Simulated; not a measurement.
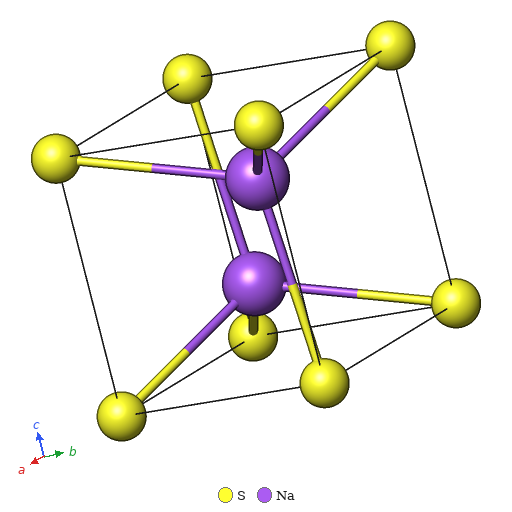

System: Na₂S, space group Fm-3m (No. 225). The picture shows the cell.

Input file:
```
crystal:
  lattice:
    - [0.0, 3.2735, 3.2735]
    - [3.2735, 0.0, 3.2735]
    - [3.2735, 3.2735, 0.0]
  atoms:
    - { symbol: S, position: [0.0, 0.0, 0.0] }
    - { symbol: Na, position: [0.75, 0.75, 0.75] }
    - { symbol: Na, position: [0.25, 0.25, 0.25] }
hamiltonian:
  xc: lda
  pseudopotentials: { kind: paw }
kpoints:
  mp_grid: { grid: [7, 7, 7] }
scf:
  occupations: { method: fixed }
output:
  eigenvalues: true
dielectric:
  method: response
```

Launched with:
```bash
dft run input.yaml --threads 2 --pin off --max-ram 5632MiB --backend cpu --events-out ev --progress --plain --runs-dir out
```

Method: Born effective charges by linear response at the zone centre, in units of the proton charge, Cartesian axes of the given cell; plane-wave DFT, no spin polarisation. Level: LDA.

```
         setting                                         value
          k mesh                                         7×7×7
     occupations                                         fixed
      potentials                                    built-in PAW
     wave cutoff                                        420 eV
  density cutoff                                       1680 eV
program settings  xc grid level 2, xc grid task field_response
```

Describe the result: the mean Born effective charge of each atom. The cases: S; Na 1; Na 2.

The largest in size is that of S, −1.93 e, and the charges add up to 0.00 e. The charges are isotropic.

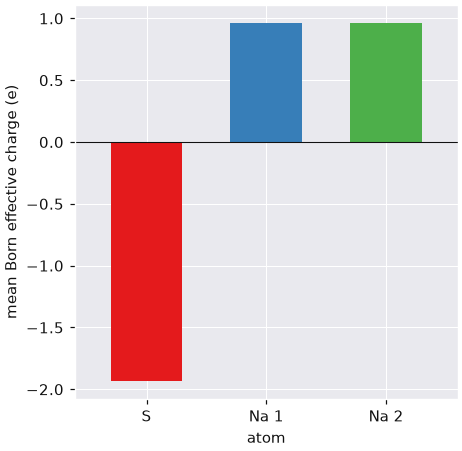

Timing: the run behind this (3 atoms in its input) took 17 s of wall time on 2 threads of Arm Neoverse V2, with a peak memory of 0.46 GiB. The host was shared, and the program was a development build.
